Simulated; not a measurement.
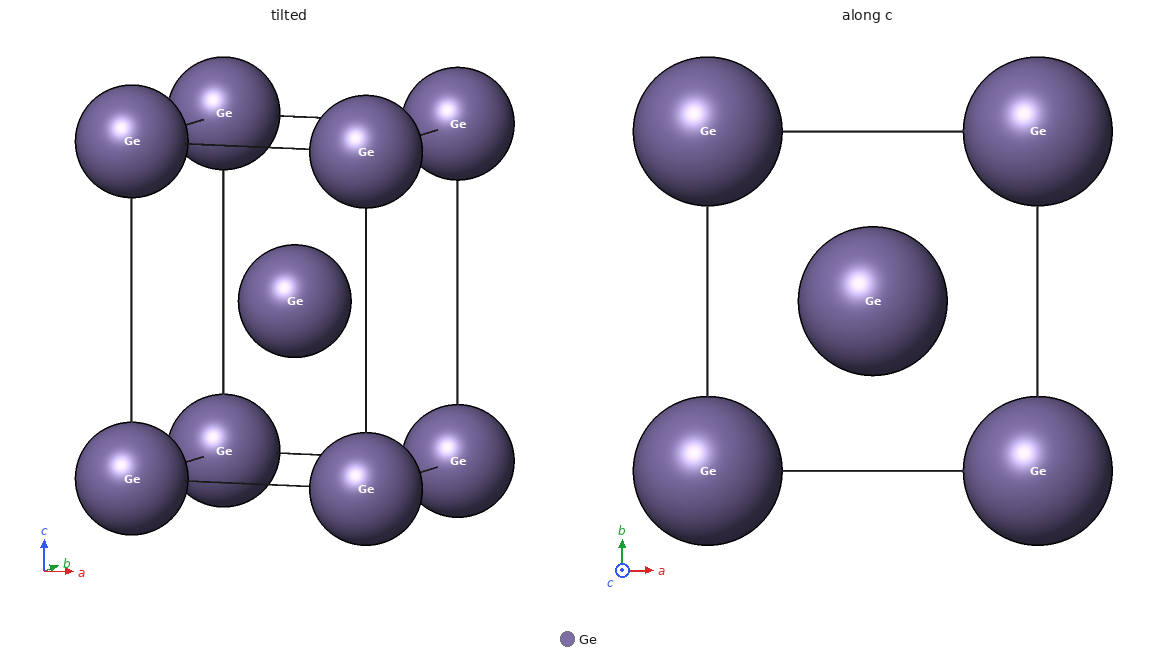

Crystal structure, spheres-only style, seen slightly off an axis and along the c axis. The conventional unit cell is outlined; an atom on or near a face, edge or corner is repeated at each equivalent position.

Size of the cell: a = 3.12 Å, b = 3.21 Å, c = 4.23 Å, α = 90.00°, β = 90.00°, γ = 90.00°.

**How many atoms count towards one cell?**

2 (germanium), counting shared atoms by their share.

**State the lattice type.**

Body-centred orthorhombic.

**What is the Hermann-Mauguin symbol of the space group?**

Immm (No. 71), with Ge on 2a.

It goes back to a structure listed in the Materials Project, with elements exchanged, so it need not be a known form of the compound. The cell was then strained or its atoms displaced on purpose. A calculation with the program used it as input.

At this level of theory the cell isn't at rest (stretched, at -7 GPa), so its distances can differ from those at equilibrium, the more so the softer the solid.

The PBEsol single point behind this took 10 s (wall time) on one thread (processor not recorded). The command was `dft run input.yaml --threads 1 --pin off --max-ram 1331MiB --backend cpu --events-out ev --progress --plain --runs-dir out`. The program was a development build.
